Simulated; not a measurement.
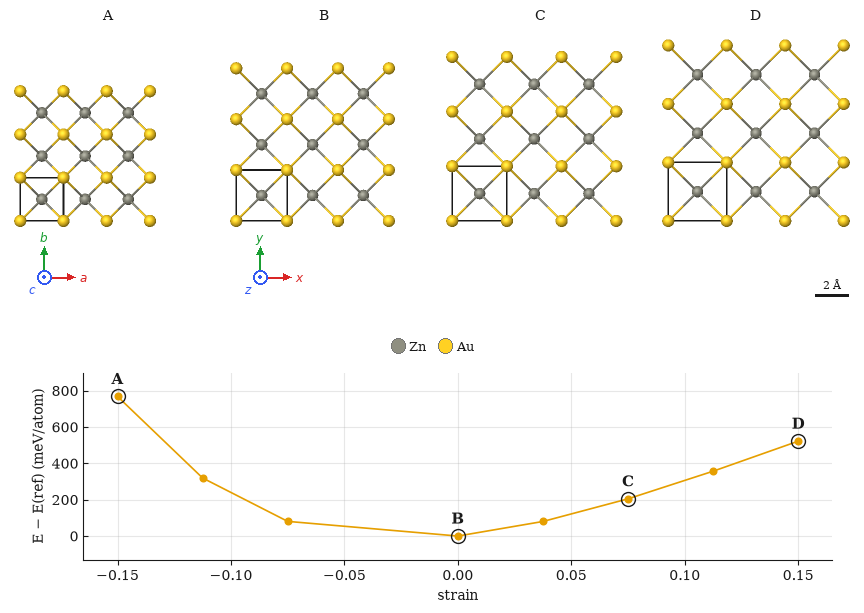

A scan of solid ZnAu (Pm-3m): the cell is strained equally along x and y, with the atoms kept at their fractional coordinates. x, y and z are the Cartesian axes of the input. The lettered frames are marked on the plot. A ball-and-stick model of the cell of the calculation, repeated 3 × 3 × 2 with one cell outlined, seen along the c axis.

These are results of DFT LDA, scalar-relativistic, plane waves, PAW, not measurements. Set-up: plane-wave cutoff 420 eV; k-point mesh 16 × 16 × 16; occupations gaussian; smearing width 0.15 eV; no spin polarisation. Energies (free energies at the smearing named) are counted from the cell as listed in its source, which wasn't relaxed.

> Describe the profile.

Of the computed points the lowest is at the strain 0.00, 0 meV/atom. The unrelaxed reference is under a pressure of −6.9 GPa, which tilts the curve. The distortion takes the space group from Pm-3m to P4/mmm. At the strain −0.15 the cell of the drawing goes a 3.147 → 2.675 Å, b 3.147 → 2.675 Å.

The computed points:

```
 strain  E − E(ref) (meV/atom)
−0.1500                    768
−0.1125                    319
−0.0750                     81
 0.0000                      0
 0.0375                     80
 0.0750                    205
 0.1125                    357
 0.1500                    522
```

Run times: 8 of the runs behind this (LDA single point; inputs of 2 atoms) needed 2.5 to 9.9 s of wall time each (median 5.4 s), on one thread (processor not recorded). Launch command: `dft run input.yaml --threads 1 --pin off --max-ram 1228MiB --backend cpu --events-out ev --progress --plain --runs-dir out`. The program was a development build.
